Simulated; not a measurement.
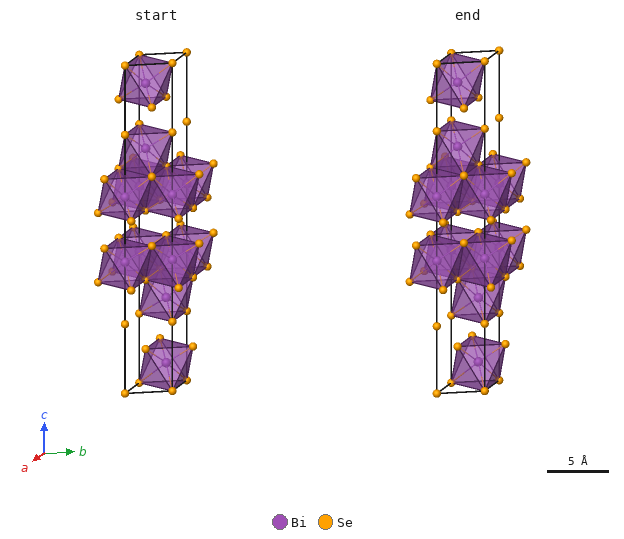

The structure of solid Bi2Se3 (set up in R-3m) before (left) and after (right) a relaxation, at one scale.

Style: polyhedral. Shown: the conventional cell (3 times the calculation's cell), slightly off an axis. Lengths and directions refer to the drawn axes.

Case: relaxed at 8 GPa.

Theory: DFT r2SCAN, scalar-relativistic, plane waves, PAW.

Input file:
```yaml
crystal:
  lattice:
    - [1.9979298016, 1.1535053088, 9.2322679352]
    - [-1.9979298016, 1.1535053088, 9.2322679352]
    - [0.0, -2.3070106176, 9.2322679352]
  atoms:
    - { symbol: Bi, position: [0.4006409381, 0.4006409381, 0.4006409381] }
    - { symbol: Bi, position: [0.5993590619, 0.5993590619, 0.5993590619] }
    - { symbol: Se, position: [0.0, 0.0, 0.0] }
    - { symbol: Se, position: [0.2112638859, 0.2112638859, 0.2112638859] }
    - { symbol: Se, position: [0.7887361141, 0.7887361141, 0.7887361141] }
basis:
  ecutwfc: 500
kpoints:
  mp_grid: { grid: [12, 12, 12] }
hamiltonian:
  xc: r2scan
scf:
  occupations: { method: gaussian, width: 0.02 }
output:
  forces: true
  stress: true
  eigenvalues: true
relax:
  adjacent_minimum: "off"
  f_tol: 0.008
  max_steps: 50
  cell: { stress_tol: 0.08, p_target: 8.0 }
```

Command:
```bash
dft run input.yaml --threads 1 --pin off --max-ram 2560MiB --backend cpu --events-out ev --progress --plain --runs-dir out
```

Summarise the run.

The run was cut off at its time limit before the relaxation converged, so the last structure is only a point on the way. After 0 accepted moves (1 points after the start) the energy has fallen by 0.101 eV per cell of the calculation. With the target pressure of 8 GPa, the enthalpy E + pV changes by +41.6 meV per cell of the calculation. The largest force component goes from 0.69 to 0.87 eV/Å. Pressure: 10.22 GPa at the start and 4.72 GPa at the end. The line search rejected the trial step at point 1 of the run, counted from 0. The largest moves relative to the cell, 0.20 Å, are those of Se4 and Se5. Se5 goes along +c. Largest moves by element: Se 0.20 Å, Bi 0.06 Å. The drawn cell changes as follows: a = b 3.996 → 4.029 Å (+0.8 %), c 27.697 → 27.848 Å (+0.5 %); the volume changes by +2.2 %. Near-neighbour distances that change, for instance: Bi1–Se5 2.761 → 2.861 Å, Bi1–Se3 2.966 → 3.023 Å. Among the angles between lasting bonds that change: Se4–Bi2–Se4 92.7° → 89.5°, Bi2–Se4–Bi2 92.7° → 89.5°, Se3–Bi2–Se4 91.2° → 93.4°. The space group stays R-3m (No. 166).

Limits of the set-up: without a dispersion correction the spacing of layers or molecules that only dispersion holds together is unreliable.

Cost: the run behind this (5 atoms in its input) was stopped at its time limit after 11 min of wall time on one thread of Intel Xeon at 2.5 GHz (Skylake/Cascade Lake), with a peak memory of 1.3 GiB. The host was shared with other jobs. The program was a development build.
